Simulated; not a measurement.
Si2Ni

The calculation's input:

```
crystal:
  lattice:
    - [2.695694617, 2.695694617, 0.0]
    - [-2.695694617, 2.695694617, 0.0]
    - [0.2287372732, 0.2287372732, 5.3913892341]
  atoms:
    - { symbol: Si, position: [-0.0068739137, 0.5, 0.7502246873] }
    - { symbol: Si, position: [0.5068739137, 0.0, 0.7497753127] }
    - { symbol: Si, position: [0.4931260863, 0.0, 0.2502246873] }
    - { symbol: Si, position: [0.0068739137, 0.5, 0.2497753127] }
    - { symbol: Ni, position: [0.0, 0.0, 0.0] }
    - { symbol: Ni, position: [0.5, 0.5, 0.5] }
basis:
  ecutwfc: 420
kpoints:
  mp_grid: { grid: [10, 10, 8] }
hamiltonian:
  xc: pbesol
scf:
  occupations: { method: gaussian, width: 0.1 }
output:
  forces: true
  stress: true
  eigenvalues: true
  write_density: true
  write_potential: true
  elf: true
  volumetric_format: npy
relax:
  adjacent_minimum: "off"
  f_tol: 0.008
  max_steps: 40
```

Command:

```sh
dft run input.yaml --threads 1 --pin off --max-ram 2560MiB --backend cpu --events-out ev --progress --plain --runs-dir out
```

Below, planes, directions and counts refer to the conventional cell (a = 6.42 Å, b = 3.81 Å, c = 3.81 Å, α = 90.00°, β = 122.91°, γ = 90.00°).

The fields are those of the run's last geometry, not of the input's.

Space group C2/m; a cell that goes back to a database of computed crystals (as listed there, or changed since), not necessarily the ambient phase; computed without spin polarisation.

Theory: DFT PBEsol, scalar-relativistic, plane waves, PAW.

The density is the valence pseudo-density of a PAW calculation; it isn't the true density close to the nuclei.

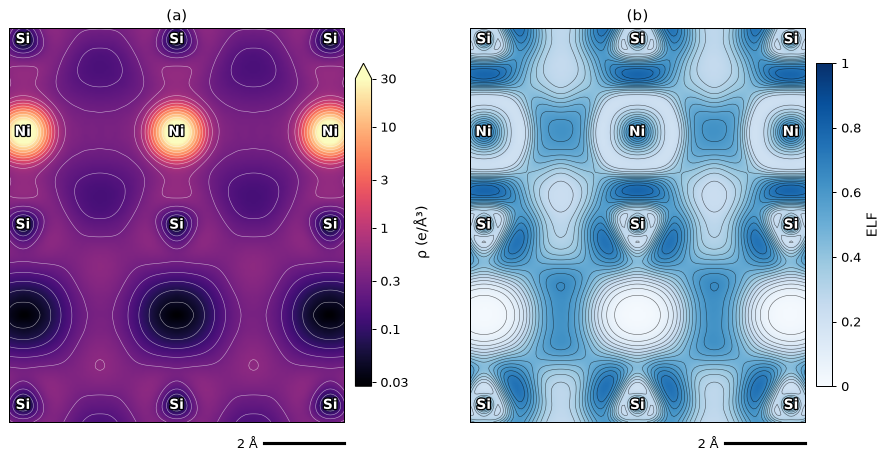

Figure 1. (a) valence charge density (pseudo); (b) electron localisation function on the (101) plane of the conventional cell.

### What does the map show?

The section cuts through Si and Ni sites.
Si–Ni (2.30 Å): ρ is about 0.51 e/Å³ halfway; the ELF peaks at about 0.80 in the valence shell of Si, 0.9 Å from its nucleus, and is about 0.55 at the midpoint.
Between the atoms the lowest density in this plane is 0.03 e/Å³.
The features right at Ni lie inside the PAW spheres, where the map follows smoothed inner orbitals and isn't to be read closely.

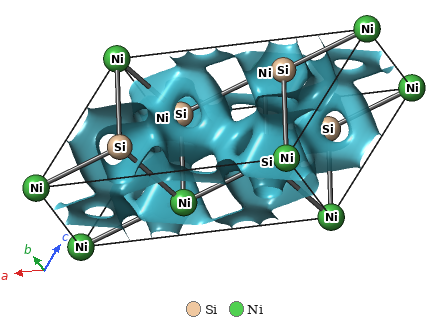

Figure 2. Isosurface of the electron localisation function at 0.55 (cyan), seen at an oblique angle. Only the valence region is drawn (cores and ρ < 0.01 e/Å³ removed). Sticks mark near contacts.

### Describe the localisation domains.

At this value the surface marks out one network that runs through the whole crystal, counted in one cell of 6 atoms. Any copies at cell faces, edges or corners count once. Along the contacts the grid gives the following. Si–Ni (2.37 Å): the ELF peaks at about 0.75 in the valence shell of Si, 0.9 Å from its nucleus, and is about 0.50 at the midpoint.

### Does the calculation make it a metal, or give it a gap?

It is metallic or semimetallic at this level of theory: no gap opens.

The PBEsol relaxation behind this (6 atoms in its input) took 2.7 min (wall time) on one thread of Arm Neoverse V2, with a peak memory of 0.69 GiB. The host was shared, so the time is rough. The program was a development build.
